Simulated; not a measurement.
# GaSb (P1): convergence with smearing width

Aim: find how far smearing width must go before the results for GaSb settle, at r2SCAN. This setting moves, with any that are tied to it; all else stays.

Everything below comes from runs of the program. Logs are shortened: lines on timing, memory, paths and dates and some standing lists are left out, and cuts for length are marked.

### Step 1. The cell of the first run

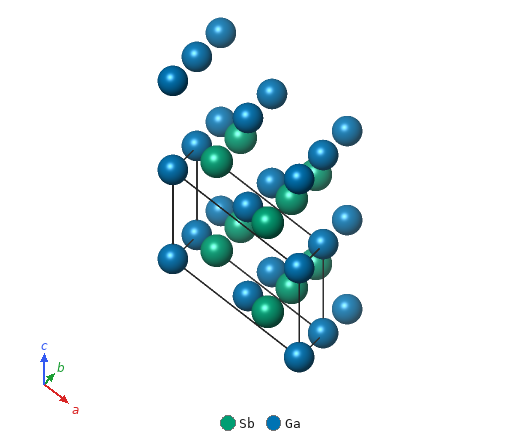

The structure, seen slightly off an axis (antimony teal, gallium blue).

The cell isn't the ideal one: atoms moved at random, drawn with an rms of 0.05 Å.

### Step 2. With smearing width 0.3 eV

The input, input.yaml:

```yaml
crystal:
  lattice:
    - [0.0, 3.059, 3.059]
    - [3.059, 0.0, 3.059]
    - [3.059, 3.059, 0.0]
  atoms:
    - { symbol: Sb, position: [0.749499, 0.741686, 0.75242] }
    - { symbol: Ga, position: [-0.002869, 0.009986, 0.001218] }
hamiltonian:
  xc: r2scan
  pseudopotentials: { kind: nc, accuracy: stringent }
kpoints:
  mp_grid: { grid: [6, 6, 6] }
scf:
  occupations: { method: gaussian, width: 0.3 }
output:
  forces: true
  stress: true
  eigenvalues: true
```

Potentials or basis: PseudoDojo stringent (PBE files).

Started as:

```console
dft run input.yaml --threads 2 --pin off --max-ram 5632MiB --backend cpu --events-out ev --progress --plain --runs-dir out
```

Wall time 68 s (2 threads of Arm Neoverse V2, shared host); peak memory 1.4 GiB.

Results:

```
Free energy            : -13729.2087 eV
Pressure               : 0.4 GPa
Largest force          : 0.608 eV/Å
Band gap on the k mesh : 0.12 eV, direct
```

### Step 3. With smearing width 0.2 eV

input.yaml, as its differences from that of step 2:

```diff
@@ -14,3 +14,3 @@
 scf:
-  occupations: { method: gaussian, width: 0.3 }
+  occupations: { method: gaussian, width: 0.2 }
 output:
```

Potentials or basis: PseudoDojo stringent (PBE files).

Started as:

```console
dft run input.yaml --threads 2 --pin off --max-ram 5632MiB --backend cpu --events-out ev --progress --plain --runs-dir out
```

Run time: 68 s. Hardware: 2 threads of Arm Neoverse V2, shared host; peak memory 1.4 GiB.

Results:

| Item | Value |
| --- | --- |
| Free energy | -13729.2079 eV |
| Pressure | 0.4 GPa |
| Largest force | 0.613 eV/Å |
| Band gap on the k mesh | 0.11 eV, direct |

### Step 4. With smearing width 0.15 eV

input.yaml, as its differences from that of step 3:

```diff
@@ -14,3 +14,3 @@
 scf:
-  occupations: { method: gaussian, width: 0.2 }
+  occupations: { method: gaussian, width: 0.15 }
 output:
```

Started as:

```console
dft run input.yaml --threads 2 --pin off --max-ram 5632MiB --backend cpu --events-out ev --progress --plain --runs-dir out
```

Run time: 66 s. Hardware: 2 threads of Arm Neoverse V2, shared host; peak memory 1.4 GiB.

What came out:

```yaml
Free_energy: -13729.2076 eV
Pressure: 0.4 GPa
Largest_force: 0.614 eV/Å
Band_gap_on_the_k_mesh: 0.11 eV, direct
```

### Step 5. With smearing width 0.1 eV

input.yaml, as its differences from that of step 4:

```diff
@@ -14,3 +14,3 @@
 scf:
-  occupations: { method: gaussian, width: 0.15 }
+  occupations: { method: gaussian, width: 0.1 }
 output:
```

Started as:

```console
dft run input.yaml --threads 2 --pin off --max-ram 5632MiB --backend cpu --events-out ev --progress --plain --runs-dir out
```

Wall time 69 s (2 threads of Arm Neoverse V2, shared host); peak memory 1.4 GiB.

What came out:

```
Free energy            : -13729.2074 eV
Pressure               : 0.4 GPa
Largest force          : 0.616 eV/Å
Band gap on the k mesh : 0.11 eV, direct
```

### Step 6. With smearing width 0.05 eV

input.yaml, as its differences from that of step 5:

```diff
@@ -14,3 +14,3 @@
 scf:
-  occupations: { method: gaussian, width: 0.1 }
+  occupations: { method: gaussian, width: 0.05 }
 output:
```

Potentials or basis: PseudoDojo stringent (PBE files).

Started as:

```console
dft run input.yaml --threads 2 --pin off --max-ram 5632MiB --backend cpu --events-out ev --progress --plain --runs-dir out
```

It took 69 s on 2 threads of Arm Neoverse V2, shared host; peak memory 1.4 GiB.

It converged, with:

```
Free energy            : -13729.2072 eV
Pressure               : 0.3 GPa
Largest force          : 0.619 eV/Å
Band gap on the k mesh : 0.11 eV, direct
```

### Step 7. With smearing width 0.025 eV

input.yaml, as its differences from that of step 6:

```diff
@@ -14,3 +14,3 @@
 scf:
-  occupations: { method: gaussian, width: 0.05 }
+  occupations: { method: gaussian, width: 0.025 }
 output:
```

Started as:

```console
dft run input.yaml --threads 2 --pin off --max-ram 5632MiB --backend cpu --events-out ev --progress --plain --runs-dir out
```

It took 68 s on 2 threads of Arm Neoverse V2, shared host; peak memory 1.4 GiB.

Results (log left out):

```
Free energy            : -13729.2072 eV
Pressure               : 0.3 GPa
Largest force          : 0.621 eV/Å
Band gap on the k mesh : 0.11 eV, direct
```

### Step 8. With smearing width 0.01 eV

input.yaml, as its differences from that of step 7:

```diff
@@ -14,3 +14,3 @@
 scf:
-  occupations: { method: gaussian, width: 0.025 }
+  occupations: { method: gaussian, width: 0.01 }
 output:
```

Started as:

```console
dft run input.yaml --threads 2 --pin off --max-ram 5632MiB --backend cpu --events-out ev --progress --plain --runs-dir out
```

It took 73 s on 2 threads of Arm Neoverse V2, shared host; peak memory 1.4 GiB.

It converged, with:

```yaml
Free_energy: -13729.2072 eV
Pressure: 0.3 GPa
Largest_force: 0.621 eV/Å
Band_gap_on_the_k_mesh: 0.11 eV, direct
```

### Step 9. With smearing width 0.005 eV

input.yaml, as its differences from that of step 8:

```diff
@@ -14,3 +14,3 @@
 scf:
-  occupations: { method: gaussian, width: 0.01 }
+  occupations: { method: gaussian, width: 0.005 }
 output:
```

Potentials or basis: PseudoDojo stringent (PBE files).

Started as:

```console
dft run input.yaml --threads 2 --pin off --max-ram 5632MiB --backend cpu --events-out ev --progress --plain --runs-dir out
```

The log of the run:

```text
Warning: hamiltonian.xc reads the kinetic-energy density τ on the library's norm-conserving files, and those of Sb, Ga were made for PBE. This build holds files of Sb, Ga that were made for r²SCAN, which a deck under this functional can read where it names no table (hamiltonian.pseudopotentials.accuracy or source), types no xc_functional and has no exact exchange, max_exx_coeff or level of output.embedding that keeps them out. To compare such runs, type hamiltonian.pseudopotentials: {kind: paw, frozen_core: stored} on both or, where PAW refuses one, {kind: nc, accuracy: standard}
Warning: RAYON_NUM_THREADS=2 ignored (pool sized by the plan → 2); use --threads N
Engine: dft, aarch64-unknown-linux-gnu
Pseudopotentials: kind: nc
Pseudopotential: Sb, nc, valence charge 23, recommended cutoff 1360.569312 eV (normal), Sb.nc.paw (PseudoDojo's, or run here from an input of PseudoDojo's; its table is named by hamiltonian.pseudopotentials.accuracy)
Pseudopotential: Ga, nc, valence charge 21, recommended cutoff 1551.049016 eV (normal), Ga.nc.paw (PseudoDojo's, or run here from an input of PseudoDojo's; its table is named by hamiltonian.pseudopotentials.accuracy)
Functional definition: r2SCAN
  parameter k0 = 0.174
  parameter k1 = 0.065
  parameter a1 = 4.9479
  exchange = r2scan_x(k0 = k0, k1 = k1, a1 = a1)
  correlation = r2scan_c
Crystal: 2 atoms, lattice volume = 57.249 Å³
Basis set: ecut = 1551.049016 eV, 7823 PW (Γ), exchange–correlation on 240×240×240 points (64 copies of the dense FFT grid, shifted against one another)
Bands: 27, of which v1, the nominal top of the filled ones, is band 22 counted from 1 (21 counted from 0)
Symmetry: 1 space group operations
Space group: P1 (ITA 1), of the structure as read, at distance tolerance 3.9e-5 Å
k-points: 112 of 216 (time reversal used)
Non-local potential: Sb, projectors of the file, l = 0: 2, l = 1: 2, l = 2: 2
Non-local potential: Ga, projectors of the file, l = 0: 2, l = 1: 2, l = 2: 2
Initial density: superposition of atomic densities (chi_scale 0.1, normalization cell, long waves kept (reshape's long-wave potential 0.00 eV rms))
Initial wavefunctions: pseudopotential atomic-orbital guess
Functional: x = r2scan, c = r2scan; τ floored in thin density (d = 2e-4 eV/Å³)
iter 1 solved again at ethr=1.54e-3 eV; its pass at ethr=3.10e-3 eV (dr2=6.76e-1 eV) is discarded
SCF iter   1: F=—  HF=-13729.293562 eV  |F-HF|=—  |Δ(HF+E_count)|=         —  Δρ=4.36e-2  dr2=6.87e-1  dr2_τ=3.57e0  ethr=1.54e-3  ⟨swp⟩=1.0  Hψ=18716  notcnv=0
preconditioner: auto → none  [insulator: Δε(μ)=0.182 eV  Ē_g=16.761 eV  σ=0.005 eV  W_gap=1.00  n_scr=14 (ndim 8)  ℏωp=20.8 eV  f_vac=0.120  D(μ)=0.00/eV (n_scr^D=0)  ε∞_Penn≈2.5]
SCF iter   2: F=—  HF=-13729.199071 eV  |F-HF|=—  |Δ(HF+E_count)|=   9.45e-2  Δρ=1.61e-2  dr2=9.23e-2  dr2_τ=1.68e0  ethr=1.54e-3  ⟨swp⟩=3.1  Hψ=5160  notcnv=0
SCF iter   3: F=—  HF=-13729.203500 eV  |F-HF|=—  |Δ(HF+E_count)|=   4.43e-3  Δρ=6.96e-3  dr2=1.62e-2  dr2_τ=1.01e-1  ethr=2.10e-4  ⟨swp⟩=3.5  Hψ=5270  notcnv=0  defer=57
SCF iter   4: F=—  HF=-13729.206485 eV  |F-HF|=—  |Δ(HF+E_count)|=   2.98e-3  Δρ=7.94e-4  dr2=9.74e-5  dr2_τ=9.20e-4  ethr=3.68e-5  ⟨swp⟩=2.7  Hψ=3967  notcnv=0  defer=57
SCF iter   5: F=—  HF=-13729.207203 eV  |F-HF|=—  |Δ(HF+E_count)|=   7.19e-4  Δρ=3.38e-4  dr2=1.71e-5  dr2_τ=3.44e-4  ethr=2.21e-7  ⟨swp⟩=3.1  Hψ=7220  notcnv=0  defer=57
SCF iter   6: F=—  HF=-13729.207202 eV  |F-HF|=—  |Δ(HF+E_count)|=   1.17e-6  Δρ=7.64e-5  dr2=8.76e-7  dr2_τ=4.59e-6  ethr=3.88e-8  ⟨swp⟩=2.1  Hψ=4853  notcnv=0  defer=57
SCF iter   7: F=—  HF=-13729.207203 eV  |F-HF|=—  |Δ(HF+E_count)|=   5.06e-7  Δρ=2.31e-5  dr2=1.10e-7  dr2_τ=9.94e-7  ethr=2.27e-10  ⟨swp⟩=11.5  Hψ=17060  notcnv=0
SCF iter   8: F=-13729.207203 eV  HF=-13729.207203 eV  |F-HF|=2.07e-10  |Δ(HF+E_count)|=   3.42e-8  Δρ=2.85e-6  dr2=1.07e-9  dr2_τ=2.75e-8  ethr=2.27e-10  ⟨swp⟩=5.1  Hψ=13115  notcnv=0
SCF 1 converged in 8 iterations: F = -13729.207203 eV  dr2 = 1.07e-9
SCF converged after 8 iterations
Free energy (F): -13729.207203 eV
Harris-Foulkes:  -13729.207203 eV  (|F-HF|=2.07e-10)
Internal energy: -13729.207203 eV  (E = F + TS)
E sigma→0 (E₀):  -13729.207203 eV
Fermi energy:    9.603991 eV
--- Per-component energies (eV) ---
  E_band       = -1861.812260
  E_kinetic    = 5626.083974
  E_local      = -15222.258448  (includes V_loc(G=0)·N_el)
  E_nonlocal   = -1872.189584
  E_hartree    = 5621.429399
  E_xc         = -1738.276000
  E_vxc        = -1767.810505  (∫ρ·V_xc dr)
  E_vtau       = 131.501864  (kinetic-family band-sum trace: ∫τ·v_τ [+ j·A + Jᵃ·Aᵃ] dr)
  E_ewald      = -6143.996544
  E_smearing   = -0.000000  (= −TS)
  E_closure    = -0.000000  (closes the sum)
  Σ components = -13729.207203   (vs F -13729.207203, Δ=0.00e0)
--- Forces (eV/Å), atoms counted from 1 ---
  atom   1  Sb     0.44054666    -0.14500901     0.41230086
  atom   2  Ga    -0.44054146     0.14497893    -0.41229696
  max |Σ_I F_I| component: 3.01e-5 eV/Å
--- Stress (GPa, compression-positive) ---
        0.306090      -0.936107       0.356496
       -0.936107       0.371236      -1.000721
        0.356496      -1.000721       0.315046
  P = ⅓ Tr σ = 0.3308 GPa (3.308 kbar)
--- Band table (eV; the first three rows and the last of 112) ---
  k-point 0: bands = ["-140.5436", "-138.8972", "-90.4173", "-90.4123", "-90.4089", "-88.8245", "-88.8214", "-88.8179", "-20.0466", "-20.0368", "-20.0290", "-20.0114", "-20.0103", "-6.1354", "-6.1253", "-6.1214", "-6.0732", "-6.0731", "-2.6357", "9.1022", "9.3866", "9.5470", "9.6609", "12.2193", "12.3327", "12.5605", "15.7024"]
  k-point 1: bands = ["-140.5436", "-138.8972", "-90.4173", "-90.4123", "-90.4089", "-88.8246", "-88.8214", "-88.8179", "-20.0458", "-20.0363", "-20.0285", "-20.0111", "-20.0101", "-6.1382", "-6.1264", "-6.1187", "-6.0737", "-6.0733", "-2.3400", "6.6110", "8.7588", "9.0979", "10.5863", "12.7696", "13.0960", "13.6693", "16.9418"]
  k-point 2: bands = ["-140.5436", "-138.8972", "-90.4173", "-90.4123", "-90.4090", "-88.8246", "-88.8214", "-88.8179", "-20.0445", "-20.0354", "-20.0276", "-20.0107", "-20.0091", "-6.1521", "-6.1206", "-6.1139", "-6.0741", "-6.0728", "-1.5536", "4.0154", "8.1946", "8.5327", "10.1628", "13.1788", "13.6525", "16.2667", "16.9651"]
  k-point 111: bands = ["-140.5436", "-138.8972", "-90.4173", "-90.4123", "-90.4090", "-88.8246", "-88.8214", "-88.8179", "-20.0440", "-20.0354", "-20.0277", "-20.0104", "-20.0076", "-6.1574", "-6.1201", "-6.1161", "-6.0733", "-6.0716", "-0.9970", "2.9474", "8.0027", "8.2477", "9.8617", "13.1733", "13.5252", "16.2658", "19.4334"]
```

Run time: 72 s. Hardware: 2 threads of Arm Neoverse V2, shared host; peak memory 1.4 GiB.

What came out:

- Free energy: -13729.2072 eV
- Pressure: 0.3 GPa
- Largest force: 0.621 eV/Å
- Band gap on the k mesh: 0.11 eV, direct

### Step 10. Result

| smearing width | energy less the tightest run, at zero smearing (meV/atom) | pressure (GPa) | largest force (eV/Å) | SCF cycles | CPU time (s) | peak memory (GiB) |
| --- | --- | --- | --- | --- | --- | --- |
| 0.3 eV | 0.09 | 0.42 | 0.608 | 9 | 140 | 1.4 |
| 0.2 eV | -0.01 | 0.40 | 0.613 | 9 | 140 | 1.4 |
| 0.15 eV | 0.00 | 0.39 | 0.614 | 8 | 130 | 1.4 |
| 0.1 eV | 0.02 | 0.37 | 0.616 | 8 | 140 | 1.4 |
| 0.05 eV | 0.01 | 0.34 | 0.619 | 8 | 140 | 1.4 |
| 0.025 eV | 0.00 | 0.33 | 0.621 | 8 | 140 | 1.4 |
| 0.01 eV | 0.00 | 0.33 | 0.621 | 8 | 150 | 1.4 |
| 0.005 eV | 0.00 | 0.33 | 0.621 | 8 | 140 | 1.4 |

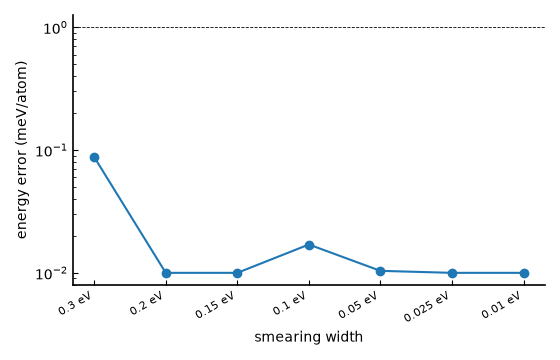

Size of the energy error against the tightest run, which is left out; errors under 0.01 meV/atom are drawn at 0.01, and the dashed line marks 1 meV/atom.

Against the tightest run, the energy stays within 1 meV/atom from 0.3 eV on; the pressure stays within 0.1 GPa from 0.3 eV on; the largest force stays within 0.005 eV/Å from 0.1 eV on. The tightest run that finished is the yardstick and may itself not be fully converged.

Caveats: the meta-GGA runs on potentials made for a GGA; the potentials were made for another functional, which shifts forces and pressure; spin-orbit coupling is left out, which moves the levels of the heavy elements.
